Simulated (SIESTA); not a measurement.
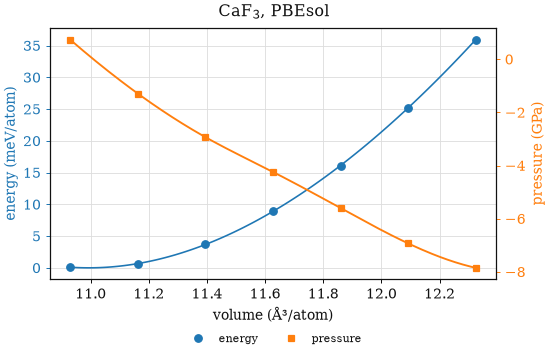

Plotted: energy and pressure against volume for CaF₃, space group I4/mmm (No. 139).

Cell as given: a = 4.195 Å, b = 4.195 Å, c = 4.195 Å, α = 126.16°, β = 126.16°, γ = 79.62°; 4 atoms.

Calculation (SIESTA 5.4.2): DFT in numerical atomic orbitals with pseudopotentials, no spin polarisation; energies at scaled volumes of the given cell, shape and fractions fixed, counted from the fit's minimum, third-order Birch-Murnaghan fit. Level: PBEsol.

- k mesh: 10×10×10
- occupations: Fermi–Dirac
- smearing width: 0.05 eV
- potentials: PseudoDojo 0.4 standard, converted to PSML, two zetas on semicore shells
- program settings: basis DZP, mesh cutoff 800 Ry

The numbers behind the figure:

| volume (Å³/atom) | energy (meV/atom) | pressure (GPa) |
| --- | --- | --- |
| 10.93 | 0.13 | 0.74 |
| 11.16 | 0.58 | −1.29 |
| 11.39 | 3.73 | −2.93 |
| 11.63 | 8.94 | −4.24 |
| 11.86 | 16.06 | −5.60 |
| 12.09 | 25.18 | −6.93 |
| 12.32 | 35.95 | −7.85 |

Limits of the calculation: mulliken charges mean little with such far-reaching orbitals; the atomic fractions, and in a volume scan the shape, are frozen while scaling, which makes layered, chain and framework solids too stiff.

The PBEsol equation of state behind this (4 atoms in its input) took 8.5 min (wall time) on one thread of Intel Xeon 6975P-C (Granite Rapids). The host was shared, so the time is rough.
